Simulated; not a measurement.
System: Pt (slab).

```
Pt
1.0
     2.78616    0.00000    0.00000
     0.00000    3.94022    0.00000
     0.00000    0.00000   24.75155
Pt
8
Direct
  0.50000 0.50000 0.30867
  0.00000 0.00000 0.35583
  0.50000 0.50000 0.41656
  0.00000 0.00000 0.47208
  0.50000 0.50000 0.52792
  0.00000 0.00000 0.58344
  0.50000 0.50000 0.64417
  0.00000 0.00000 0.69133
```

All numbers below come from an electronic-structure code, DFT r2SCAN, scalar-relativistic, plane waves, PAW.

Q: What can the converged valence pseudo-density and electron localisation function tell about the bonding?

A: Pt–Pt (2.67 Å): ρ at the midpoint is about 0.45 e/Å³; the ELF is about 0.30 at the midpoint: no shared electron pair shows on this line.
Pt–Pt (2.76 Å): ρ is about 0.39 e/Å³ halfway; the ELF is about 0.30 at the midpoint (no shared electron pair shows on this line).

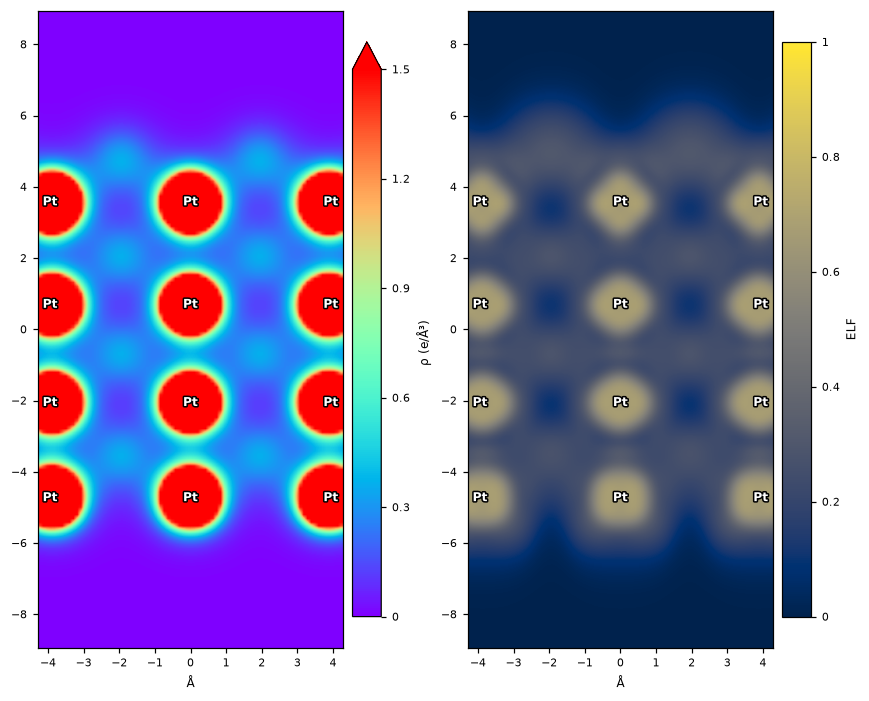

Computed valence pseudo-density and electron localisation function on the (100) plane of the calculation cell, a cut from vacuum to vacuum, in this order. 

The density is the valence pseudo-density of a PAW calculation; it isn't the true density close to the nuclei.

Time and hardware: the r2SCAN relaxation behind this (8 atoms in its input) took 10 min of wall time on 2 threads of Arm Neoverse V1, with a peak memory of 1.8 GiB. Launch command: `dft run input.yaml --threads 2 --pin off --max-ram 5120MiB --backend cpu --events-out ev --progress --plain --runs-dir out`. The host was shared, so the time is rough. The program was a development build.
